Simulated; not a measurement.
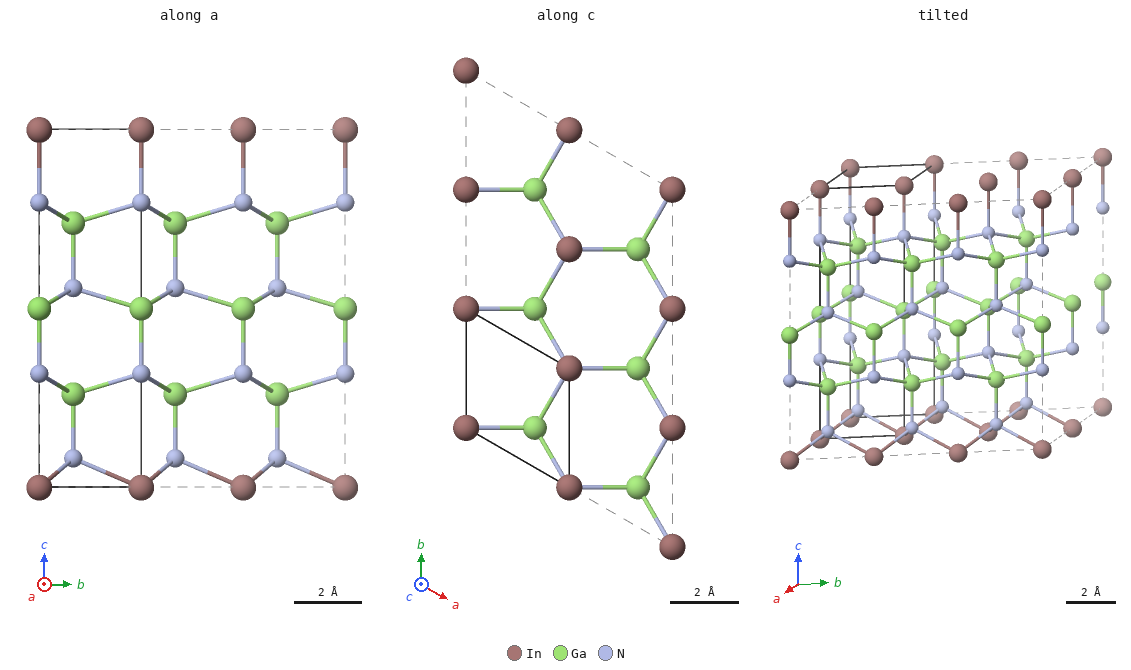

An orthographic ball-and-stick view of the structure, along the a axis, along the c axis and slightly off an axis. A 2×3×1 array of cells is drawn; the conventional unit cell has the solid edges. Cell: a = 3.528 Å, b = 3.528 Å, c = 10.719 Å, α = 90.00°, β = 90.00°, γ = 120.00°.

What can be read from this drawing?

The structure is one of InGa$_{3}$N$_{4}$. It belongs to space group P3m1 (No. 156) and has a primitive hexagonal lattice. With Z = 1, the cell contains 1 In, 3 Ga, 4 N. Each In atom has four N in a tetrahedral arrangement at about 2.2 Å around it. Ga is coordinated by four N in a distorted tetrahedral arrangement at about 1.9 to 2.1 Å. The coordination, counted out to bonding distance, is N 4. The bonds build a three-dimensional framework.

Starting structure: a structure listed in the Materials Project. The cell was then strained or its atoms displaced on purpose. It was run through an electronic-structure code as a DFT input.

At this level of theory the run's own cell isn't at rest (stretched, at -18 GPa and force components up to 1.1 eV/Å), so its distances can differ from those at equilibrium, the more so the softer the solid.

Run time: the r2SCAN single point behind this (8 atoms in its input) needed 66 s of wall time on 2 threads of Intel Xeon at 2.5 GHz (Skylake/Cascade Lake), with a peak memory of 0.8 GiB. Command: `dft run input.yaml --threads 2 --pin off --max-ram 5120MiB --backend cpu --events-out ev --progress --plain --runs-dir out`. The host was shared, and the program was a development build.
